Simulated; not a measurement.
Run report: CaPb₃, geometry relaxation

The run: geometry relaxation of CaPb₃ (Pm-3m, 4 atoms in the cell). Method and program: DFT PBEsol, scalar-relativistic, plane waves, PAW, no spin polarisation.

The structure derives from an entry of the Crystallography Open Database. Figures and captions count atoms from 1; the log counts them from 0 in places.

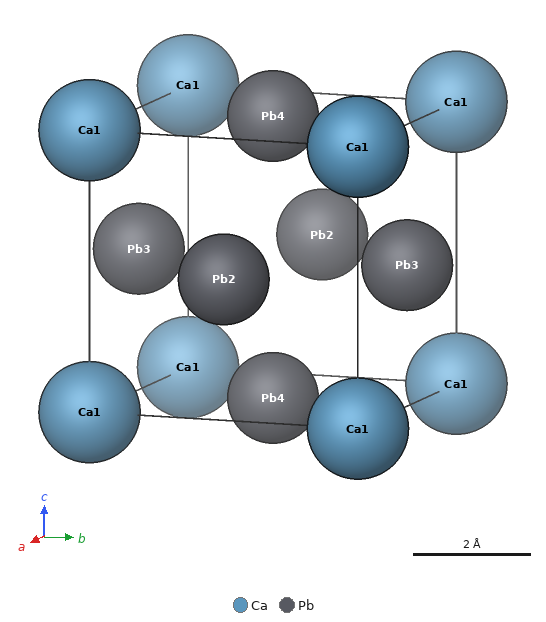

The structure as given in the input (spheres-only view of the cell of the calculation, seen slightly off an axis; atoms are numbered from 1 in the order of the input). An atom can appear more than once, as a periodic image.

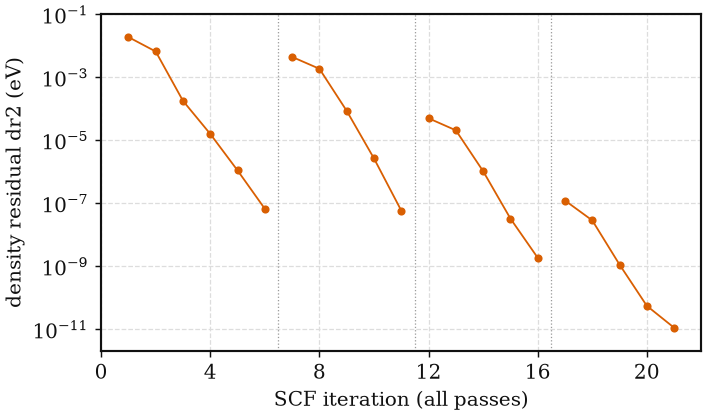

Convergence of the self-consistent field: density residual dr2 against the SCF iteration. The dotted lines part the SCF passes of the relaxation: geometry steps, rejected trials and re-solves on a re-selected basis. The passes take 6, 5, 5 and 5 iterations.

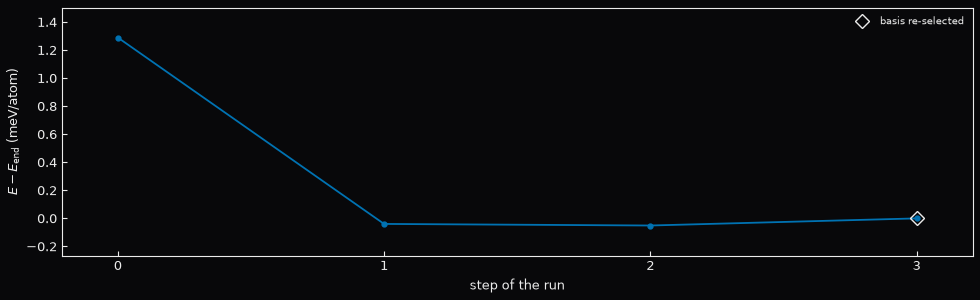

Progress of the relaxation, step by step (the first geometry is step 0 here and step 1 in the log).

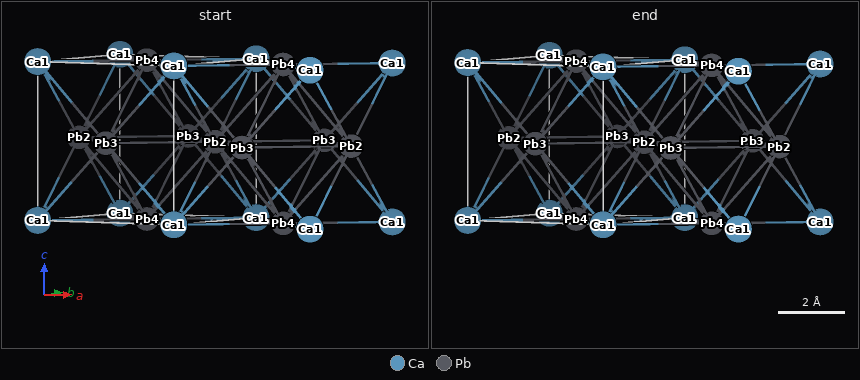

Before (left) and after (right) the relaxation, at one scale (ball-and-stick view of the cell of the calculation, repeated 2 × 1 × 1, seen at an oblique angle). Over 2 geometry steps the energy falls by 1.3 meV per atom. All forces vanish by symmetry, so only the cell relaxes. The pressure goes from −0.77 to 0.00 GPa. No atom moves by more than 0.005 Å relative to the cell. The drawn cell changes as follows: a = b = c 4.891 → 4.862 Å (−0.6 %); the volume changes by −1.8 %. Among the contacts that change: Ca1–Pb2 3.458 → 3.438 Å, Pb2–Pb3 3.458 → 3.438 Å. The space group stays Pm-3m (No. 221). A last SCF at the same geometry on a re-selected plane-wave basis shifts the energy by +0.1 meV per atom. (Atoms are counted from 1 in the order of the input.)

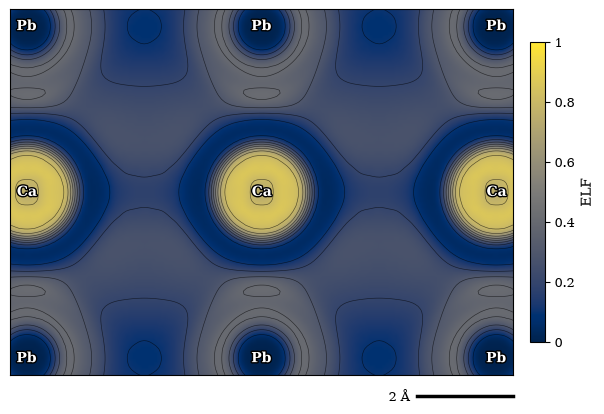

Electron localisation function on the (101) plane of the conventional cell. Ca–Pb (3.44 Å): the ELF is about 0.25 at the midpoint and 0.05 at its lowest between the atoms, which marks a largely ionic contact. The strong features right at Ca lie inside the PAW spheres (semicore, d or f shells) and say nothing about bonding. The fields are those of the smooth PAW valence density.

These pictures come from the run below.

**Input file**
```yaml
crystal:
  lattice:
    - [4.891, 0.0, 0.0]
    - [0.0, 4.891, 0.0]
    - [0.0, 0.0, 4.891]
  atoms:
    - { symbol: Ca, position: [0.0, 0.0, 0.0] }
    - { symbol: Pb, position: [0.0, 0.5, 0.5] }
    - { symbol: Pb, position: [0.5, 0.0, 0.5] }
    - { symbol: Pb, position: [0.5, 0.5, 0.0] }
basis:
  ecutwfc: 420
kpoints:
  mp_grid: { grid: [10, 10, 10] }
hamiltonian:
  xc: pbesol
scf:
  occupations: { method: gaussian, width: 0.1 }
output:
  forces: true
  stress: true
  eigenvalues: true
  write_density: true
  write_potential: true
  elf: true
  volumetric_format: npy
relax:
  adjacent_minimum: "off"
  f_tol: 0.005
  max_steps: 80
  cell: { stress_tol: 0.05 }
```

Launch command:
```bash
dft run input.yaml --threads 1 --pin off --max-ram 2560MiB --backend cpu --events-out ev --progress --plain --runs-dir out
```

**What the program printed**
```
Engine: dft, aarch64-unknown-linux-gnu
Pseudopotentials: kind: paw
Pseudopotential: Ca, paw, valence charge 10, recommended cutoff 420 eV (normal), Ca.paw
Pseudopotential: Pb, paw, valence charge 14, recommended cutoff 420 eV (normal), Pb.paw
Functional definition: PBEsol
  exchange = pbesol_x
  correlation = pbesol_c
Crystal: 4 atoms, lattice volume = 117.002 Å³
Basis set: ecut = 420 eV, 2301 PW (Γ), exchange–correlation on 72×72×72 points (8 copies of the dense FFT grid, shifted against one another)
Bands: 32, of which v1, the nominal top of the filled ones, is band 26 counted from 1 (25 counted from 0)
Symmetry: 48 space group operations
Space group: Pm-3m (ITA 221), of the structure as read, at distance tolerance 4.9e-5 Å
k-points: 56 of 1000
Non-local potential: Ca, projectors of the file, l = 0: 3, l = 1: 2, l = 2: 2
Non-local potential: Pb, projectors of the file, l = 0: 2, l = 1: 2, l = 2: 2, l = 3: 2
PAW form: soft (Blöchl's): semilocal exchange-correlation on the pseudo side does not see the compensation charge
PAW frozen core: Ca, regenerated for the run's functional, and the local potential with it (the file was generated under x = pbe(κ = 0.804, μ = 0.2195149727645171), c = pbe(β = 0.06672455060314922))
PAW frozen core: Pb, regenerated for the run's functional, and the local potential with it (the file was generated under x = pbe(κ = 0.804, μ = 0.2195149727645171), c = pbe(β = 0.06672455060314922))
PAW one-centre angular grid: Ca, 110 points (default); XC on 64 Gauss nodes
PAW one-centre angular grid: Pb, 590 points (default); XC on 64 Gauss nodes
Initial density: superposition of atomic densities (neutral atoms: chi_scale 0, normalization atom), corrected by the library's trained network
Initial wavefunctions: pseudopotential atomic-orbital guess
Functional: x = pbesol(κ = 0.804, μ = 0.12345679012345678), c = pbesol(β = 0.046)
SCF iter   1: F=—  HF=-37060.016056 eV  |F-HF|=—  |Δ(HF+E_count)|=         —  Δρ=2.94e-3  dr2=1.91e-2  ethr=1.77e-3  ⟨swp⟩=9.9  Hψ=9976  notcnv=0
preconditioner: auto → Kerker (q_TF=auto, 2.383 Å⁻¹)  [metal: Δε(μ)=0.118 eV  Ē_g=16.365 eV  σ=0.100 eV  W_gap=0.49  n_scr=26 (ndim 8)  ℏωp=24.3 eV  f_vac=0.000  D(μ)=1.75/eV (n_scr^D=6)]
SCF iter   2: F=—  HF=-37060.012805 eV  |F-HF|=—  |Δ(HF+E_count)|=   3.25e-3  Δρ=1.58e-3  dr2=6.66e-3  ethr=3.67e-5  ⟨swp⟩=1.9  Hψ=2680  notcnv=0  defer=42
preconditioner: auto → Resta (q_TF=auto, 2.383 Å⁻¹)  ε∞=3.2  [insulator: Δε(μ)=0.120 eV  Ē_g=16.355 eV  σ=0.100 eV  W_gap=0.51  n_scr=26 (ndim 8)  ℏωp=24.3 eV  f_vac=0.000  D(μ)=1.74/eV (n_scr^D=6)  ε∞_Penn≈3.2]
SCF iter   3: F=—  HF=-37060.010543 eV  |F-HF|=—  |Δ(HF+E_count)|=   2.26e-3  Δρ=2.75e-4  dr2=1.80e-4  ethr=1.28e-5  ⟨swp⟩=2.0  Hψ=3313  notcnv=0  defer=42
SCF iter   4: F=—  HF=-37060.010502 eV  |F-HF|=—  |Δ(HF+E_count)|=   4.02e-5  Δρ=7.82e-5  dr2=1.60e-5  ethr=3.47e-7  ⟨swp⟩=2.0  Hψ=2126  notcnv=0  defer=42
SCF iter   5: F=—  HF=-37060.010512 eV  |F-HF|=—  |Δ(HF+E_count)|=   9.38e-6  Δρ=2.53e-5  dr2=1.11e-6  ethr=3.07e-8  ⟨swp⟩=2.9  Hψ=3181  notcnv=0  defer=60
SCF iter   6: F=-37060.010512 eV  HF=-37060.010512 eV  |F-HF|=5.23e-8  |Δ(HF+E_count)|=   7.63e-8  Δρ=4.50e-6  dr2=6.71e-8  ethr=1.92e-10  ⟨swp⟩=14.6  Hψ=14371  notcnv=0
SCF 1 converged in 6 iterations: F = -37060.010512 eV  dr2 = 6.71e-8
  Residual-converged pass: ⟨swp⟩=1.1  Hψ=2022  notcnv=0  max |occ|·‖R‖ = 7.0e-9 eV (tolerance 1.0e-8 eV)  dr2=6.71e-8  dr2_onsite=3.43e-9  max |Δocc| = 1.0e-10
  greatest PAW one-centre occupation: 0.995 electrons in one spin orbital (limit 2), on the Ca atom at site 0 (counted from 0), in its partial waves of l = 0
relax step   1: F+E_penalty+E_count = -37060.01051173 eV  Δ(F+E_penalty+E_count) = +0.000e0 eV  max|allowed force component| = 1.079e-28 eV/Å  Δτ_max = 0.0000 Å  P = -0.769 GPa  Ω = 117.002 Å³  (6 SCF iters, dr2 threshold 1.00e-7 eV, accepted)
Crystal: 4 atoms, lattice volume = 114.650 Å³
Basis set: ecut = 420 eV, 2205 PW (Γ), exchange–correlation on 72×72×72 points (8 copies of the dense FFT grid, shifted against one another)
Initial density: handed on by an earlier stage of this run
Initial wavefunctions: those handed on with the density
iter 1 solved again at ethr=8.34e-6 eV; its pass at ethr=3.10e-3 eV (dr2=4.34e-3 eV) is discarded
SCF iter   1: F=—  HF=-37060.017335 eV  |F-HF|=—  |Δ(HF+E_count)|=         —  Δρ=9.82e-4  dr2=4.48e-3  ethr=8.34e-6  ⟨swp⟩=1.4  Hψ=10145  notcnv=0
preconditioner: auto → Kerker (q_TF=auto, 2.391 Å⁻¹)  [metal: Δε(μ)=0.019 eV  Ē_g=16.337 eV  σ=0.100 eV  W_gap=0.11  n_scr=26 (ndim 8)  ℏωp=24.5 eV  f_vac=0.000  D(μ)=1.58/eV (n_scr^D=6)]
SCF iter   2: F=—  HF=-37060.016435 eV  |F-HF|=—  |Δ(HF+E_count)|=   9.00e-4  Δρ=6.24e-4  dr2=1.88e-3  ethr=8.34e-6  ⟨swp⟩=1.7  Hψ=1861  notcnv=0
SCF iter   3: F=—  HF=-37060.015833 eV  |F-HF|=—  |Δ(HF+E_count)|=   6.02e-4  Δρ=1.41e-4  dr2=8.66e-5  ethr=3.61e-6  ⟨swp⟩=2.0  Hψ=2047  notcnv=0
SCF iter   4: F=—  HF=-37060.015828 eV  |F-HF|=—  |Δ(HF+E_count)|=   5.49e-6  Δρ=4.49e-5  dr2=2.67e-6  ethr=1.67e-7  ⟨swp⟩=2.0  Hψ=2145  notcnv=0
SCF iter   5: F=-37060.015828 eV  HF=-37060.015828 eV  |F-HF|=6.67e-9  |Δ(HF+E_count)|=   3.94e-7  Δρ=5.88e-6  dr2=5.88e-8  ethr=7.69e-10  ⟨swp⟩=12.1  Hψ=13854  notcnv=0
SCF 2 converged in 5 iterations: F = -37060.015828 eV  dr2 = 5.88e-8
  Residual-converged pass: ⟨swp⟩=1.0  Hψ=2018  notcnv=0  max |occ|·‖R‖ = 7.1e-9 eV (tolerance 1.0e-8 eV)  dr2=5.88e-8  dr2_onsite=2.15e-9  max |Δocc| = 7.0e-11
relax step   2: F+E_penalty+E_count = -37060.01582833 eV  Δ(F+E_penalty+E_count) = -5.317e-3 eV  max|allowed force component| = 1.374e-29 eV/Å  Δτ_max = 0.0000 Å  P = +0.092 GPa  Ω = 114.650 Å³  energy of the carried Pulay correction = +2.254e-4 eV  (5 SCF iters, dr2 threshold 4.00e-7 eV, accepted)
Crystal: 4 atoms, lattice volume = 114.898 Å³
iter 1 solved again at ethr=7.92e-8 eV; its pass at ethr=3.10e-3 eV (dr2=4.12e-5 eV) is discarded
SCF iter   1: F=—  HF=-37060.015876 eV  |F-HF|=—  |Δ(HF+E_count)|=         —  Δρ=1.05e-4  dr2=5.04e-5  ethr=7.92e-8  ⟨swp⟩=2.8  Hψ=9713  notcnv=0
preconditioner: auto → Kerker (q_TF=auto, 2.391 Å⁻¹)  [metal: Δε(μ)=0.107 eV  Ē_g=16.381 eV  σ=0.100 eV  W_gap=0.44  n_scr=26 (ndim 8)  ℏωp=24.5 eV  f_vac=0.000  D(μ)=1.61/eV (n_scr^D=6)]
SCF iter   2: F=—  HF=-37060.015886 eV  |F-HF|=—  |Δ(HF+E_count)|=   9.94e-6  Δρ=6.67e-5  dr2=2.09e-5  ethr=7.92e-8  ⟨swp⟩=1.8  Hψ=1913  notcnv=0
SCF iter   3: F=—  HF=-37060.015873 eV  |F-HF|=—  |Δ(HF+E_count)|=   1.29e-5  Δρ=1.51e-5  dr2=1.05e-6  ethr=4.01e-8  ⟨swp⟩=2.0  Hψ=2022  notcnv=0
SCF iter   4: F=—  HF=-37060.015873 eV  |F-HF|=—  |Δ(HF+E_count)|=   3.16e-7  Δρ=4.88e-6  dr2=3.29e-8  ethr=2.02e-9  ⟨swp⟩=2.0  Hψ=2127  notcnv=0
SCF iter   5: F=-37060.015873 eV  HF=-37060.015873 eV  |F-HF|=2.40e-10  |Δ(HF+E_count)|=   4.10e-9  Δρ=1.10e-6  dr2=1.87e-9  ethr=4.09e-11  ⟨swp⟩=9.2  Hψ=10970  notcnv=0
SCF 3 converged in 5 iterations: F = -37060.015873 eV  dr2 = 1.87e-9
relax step   3: F+E_penalty+E_count = -37060.01587315 eV  Δ(F+E_penalty+E_count) = -4.481e-5 eV  max|allowed force component| = 3.885e-29 eV/Å  Δτ_max = 0.0000 Å  P = -0.003 GPa  Ω = 114.898 Å³  energy of the carried Pulay correction = +2.015e-4 eV  (5 SCF iters, dr2 threshold 2.13e-8 eV, accepted)
Initial wavefunctions: pseudopotential atomic-orbital guess (no wavefunctions were taken with the density)
iter 1 solved again at ethr=9.64e-8 eV; its pass at ethr=3.10e-3 eV (dr2=5.01e-5 eV) is discarded
SCF iter   1: F=—  HF=-37060.015652 eV  |F-HF|=—  |Δ(HF+E_count)|=         —  Δρ=2.28e-5  dr2=1.23e-7  ethr=9.64e-8  ⟨swp⟩=3.2  Hψ=14878  notcnv=0
preconditioner: auto → Kerker (q_TF=auto, 2.391 Å⁻¹)  [metal: Δε(μ)=0.107 eV  Ē_g=16.377 eV  σ=0.100 eV  W_gap=0.44  n_scr=26 (ndim 8)  ℏωp=24.5 eV  f_vac=0.000  D(μ)=1.60/eV (n_scr^D=6)]
SCF iter   2: F=—  HF=-37060.015670 eV  |F-HF|=—  |Δ(HF+E_count)|=   1.81e-5  Δρ=1.17e-5  dr2=2.87e-8  ethr=2.36e-10  ⟨swp⟩=2.1  Hψ=3104  notcnv=0
SCF iter   3: F=—  HF=-37060.015670 eV  |F-HF|=—  |Δ(HF+E_count)|=   9.69e-9  Δρ=1.62e-6  dr2=1.13e-9  ethr=5.53e-11  ⟨swp⟩=2.0  Hψ=2786  notcnv=0
SCF iter   4: F=—  HF=-37060.015670 eV  |F-HF|=—  |Δ(HF+E_count)|=  2.91e-11  Δρ=1.53e-7  dr2=5.55e-11  ethr=2.16e-12  ⟨swp⟩=2.0  Hψ=2184  notcnv=0
SCF iter   5: F=-37060.015670 eV  HF=-37060.015670 eV  |F-HF|=7.28e-12  |Δ(HF+E_count)|=  7.28e-12  Δρ=7.60e-8  dr2=1.12e-11  ethr=1.00e-12  ⟨swp⟩=7.8  Hψ=9230  notcnv=0
SCF 4 converged in 5 iterations: F = -37060.015670 eV  dr2 = 1.12e-11
relax step   4: F+E_penalty+E_count = -37060.01567006 eV  Δ(F+E_penalty+E_count) = +2.031e-4 eV  max|allowed force component| = 2.010e-29 eV/Å  Δτ_max = 0.0000 Å  P = -0.004 GPa  Ω = 114.898 Å³  stress off target by 3.52e-3 GPa  SCF on the basis re-selected at this cell (its energy is not comparable with the rows above)  (5 SCF iters)
basis re-selected at this cell: Δ(F+E_penalty+E_count) = +2.031e-4 eV, ΔP = -0.000 GPa vs the last step (what re-selecting the basis moved, of the pressure what is left beyond the Pulay correction that the steps carried, after the strain that the cell walked since its last selection, with what the two solves' SCF thresholds leave and, on support functions, any second-order correction that the steps lacked; it is no measure of the basis error at this ecutwfc). This SCF's stress stands 3.52e-3 GPa from its target on what of the cell is left free (relax.cell.stress_tol is 5.00e-2 GPa) and its largest allowed force component is 2.01e-29 eV/Å (relax.f_tol is 5.00e-3 eV/Å): within both
SCF converged after 5 iterations
Free energy (F): -37060.015670 eV
Harris-Foulkes:  -37060.015670 eV  (|F-HF|=7.28e-12)
Internal energy: -37060.007650 eV  (E = F + TS)
E sigma→0 (E₀):  -37060.011660 eV
Entropy (-TS):   -0.008020 eV (-2.005 meV/atom)
Fermi energy:    10.660862 eV
--- Per-component energies (eV) ---
  E_band       = -234.034894
  E_kinetic    = 1149.578773
  E_local      = -3740.617813  (includes V_loc(G=0)·N_el)
  E_nonlocal   = 1119.407311
  E_hartree    = 1442.053662
  E_xc         = -793.405863
  E_vxc        = -569.598475  (∫ρ·V_xc dr)
  E_paw        = -31607.134194  (= ΣΔE_a)
  E_vpaw       = -1076.912071  (= ΣTr[D̂ρ^β])
  E_aug_tail   = 0.000137  (compensation charges beyond the density's cutoff)
  E_ewald      = -4630.194808
  E_core_change = 0.305144  (= ΣΔE_core)
  E_smearing   = -0.008020  (= −TS)
  E_closure    = 0.000000  (closes the sum)
  Σ components = -37060.015670   (vs F -37060.015670, Δ=0.00e0)
--- Forces (eV/Å), atoms counted from 1 ---
  atom   1  Ca     0.00000000     0.00000000     0.00000000
  atom   2  Pb    -0.00000000     0.00000000     0.00000000
  atom   3  Pb     0.00000000     0.00000000     0.00000000
  atom   4  Pb     0.00000000     0.00000000     0.00000000
  max |Σ_I F_I| component: 7.11e-29 eV/Å
--- Stress (GPa, compression-positive) ---
       -0.003525      -0.000000      -0.000000
       -0.000000      -0.003525       0.000000
       -0.000000       0.000000      -0.003525
  P = ⅓ Tr σ = -0.0035 GPa (-0.035 kbar)
--- Band table (eV; the first three rows and the last of 56) ---
  k-point 0: bands = ["-30.6323", "-11.7467", "-11.7467", "-11.7467", "-6.4123", "-6.4123", "-6.4123", "-6.3946", "-6.2478", "-6.2478", "-6.1395", "-6.1395", "-6.1395", "-6.0734", "-6.0734", "-5.9533", "-5.9257", "-5.9257", "-5.9257", "-0.6533", "4.0009", "4.0009", "7.9915", "7.9915", "7.9915", "12.4988", "12.8484", "12.8484", "12.8484", "13.1584", "13.1584", "13.3435"]
  k-point 1: bands = ["-30.6323", "-11.7482", "-11.7469", "-11.7469", "-6.4105", "-6.4018", "-6.4018", "-6.3870", "-6.2462", "-6.2409", "-6.1414", "-6.1390", "-6.1390", "-6.0793", "-6.0733", "-5.9590", "-5.9382", "-5.9382", "-5.9257", "-0.5909", "3.7573", "4.0207", "8.0474", "8.0474", "8.2040", "11.9887", "12.3914", "12.3914", "12.7015", "13.1834", "13.3481", "13.8482"]
  k-point 2: bands = ["-30.6322", "-11.7521", "-11.7474", "-11.7474", "-6.4055", "-6.3709", "-6.3709", "-6.3655", "-6.2419", "-6.2214", "-6.1464", "-6.1380", "-6.1380", "-6.0965", "-6.0729", "-5.9754", "-5.9740", "-5.9740", "-5.9257", "-0.4061", "3.1762", "4.0744", "8.2062", "8.2062", "8.6994", "11.1242", "11.8131", "11.8131", "13.0572", "13.3605", "13.4169", "14.0400"]
  k-point 55: bands = ["-30.6316", "-11.7546", "-11.7546", "-11.7546", "-6.3124", "-6.3124", "-6.3124", "-6.2946", "-6.2667", "-6.2667", "-6.2667", "-6.1121", "-6.1121", "-6.1121", "-6.0989", "-6.0989", "-5.9547", "-5.9547", "-5.9547", "2.4280", "2.4280", "2.4280", "6.2236", "7.3699", "7.3699", "7.3699", "11.9827", "14.0692", "14.0692", "14.3072", "14.3072", "14.3072"]
--- Relaxed structure (3 steps of the walk, 3 accepted, 1 SCFs on fresh bases) ---
  F+E_penalty+E_count = -37060.01567006 eV   max|allowed force component| = 2.010e-29 eV/Å   (the final SCF, on the basis selected at the relaxed cell)
  cell:  # Å, volume = 114.8977 Å³
    - [4.861501528399572, 8.024708101613497e-36, 1.925929944387236e-34]
    - [3.2901303216615278e-34, 4.861501528399572, -6.419766481290786e-35]
    - [2.5679065925163143e-34, -6.419766481290786e-35, 4.861501528399572]
  atoms:
    - { symbol: Ca, position: [-8.203545392356499e-37, 3.0763295217881457e-37, 2.0508863477253965e-37] }
    - { symbol: Pb, position: [4.1017726955828586e-36, 0.5, 0.5] }
    - { symbol: Pb, position: [0.5, -2.5320436481058415e-47, 0.5] }
    - { symbol: Pb, position: [0.5, 0.5, 2.0508863477851136e-37] }
```

**Trajectory as extended XYZ (Å, eV, eV/Å), 4 frames, from step=1 to step=4**
```
4
Lattice="4.8910 0.0000 0.0000 0.0000 4.8910 0.0000 0.0000 0.0000 4.8910" Properties=species:S:1:pos:R:3:forces:R:3 step=1 energy=-37060.01051 pressure_GPa=-0.77
Ca    0.0000    0.0000    0.0000    0.0000   0.0000   0.0000
Pb    0.0000    2.4455    2.4455    0.0000   0.0000   0.0000
Pb    2.4455    0.0000    2.4455    0.0000   0.0000   0.0000
Pb    2.4455    2.4455    0.0000    0.0000   0.0000   0.0000
4
Lattice="4.8580 0.0000 0.0000 0.0000 4.8580 0.0000 0.0000 0.0000 4.8580" Properties=species:S:1:pos:R:3:forces:R:3 step=2 energy=-37060.01583 pressure_GPa=0.09
Ca    0.0000    0.0000    0.0000    0.0000   0.0000   0.0000
Pb    0.0000    2.4290    2.4290    0.0000   0.0000   0.0000
Pb    2.4290    0.0000    2.4290    0.0000   0.0000   0.0000
Pb    2.4290    2.4290    0.0000    0.0000   0.0000   0.0000
4
Lattice="4.8615 0.0000 0.0000 0.0000 4.8615 0.0000 0.0000 0.0000 4.8615" Properties=species:S:1:pos:R:3:forces:R:3 step=3 energy=-37060.01587 pressure_GPa=-0.00
Ca    0.0000    0.0000    0.0000    0.0000   0.0000   0.0000
Pb    0.0000    2.4308    2.4308    0.0000   0.0000   0.0000
Pb    2.4308    0.0000    2.4308    0.0000   0.0000   0.0000
Pb    2.4308    2.4308    0.0000    0.0000   0.0000   0.0000
4
Lattice="4.8615 0.0000 0.0000 0.0000 4.8615 0.0000 0.0000 0.0000 4.8615" Properties=species:S:1:pos:R:3:forces:R:3 step=4 energy=-37060.01567 pressure_GPa=-0.00
Ca    0.0000    0.0000    0.0000    0.0000   0.0000   0.0000
Pb    0.0000    2.4308    2.4308    0.0000   0.0000   0.0000
Pb    2.4308    0.0000    2.4308    0.0000   0.0000   0.0000
Pb    2.4308    2.4308    0.0000    0.0000   0.0000   0.0000
```

**Summary**

| quantity | value |
| --- | --- |
| outcome | converged |
| space group (tolerance 0.01 Å) | Pm-3m (221) |
| electrons treated | 52 |
| free energy | −37060.0157 eV |
| Fermi energy | 10.661 eV |
| gap on the k-point mesh | none (metallic) |
| pressure | 0.00 GPa |
| final volume | 114.90 Å³ |
| largest force (length of the vector) at the end | under 0.001 eV/Å |
| final cell | a = 4.862 Å, b = 4.862 Å, c = 4.862 Å, α = 90.00°, β = 90.00°, γ = 90.00° |
| hardware | 1 thread of Arm Neoverse V1, 24 GiB of memory available, shared host |
| wall time | 60 s |
| peak memory | 0.47 GiB |

**Notes**

Spin–orbit coupling is left out, which matters for Pb.
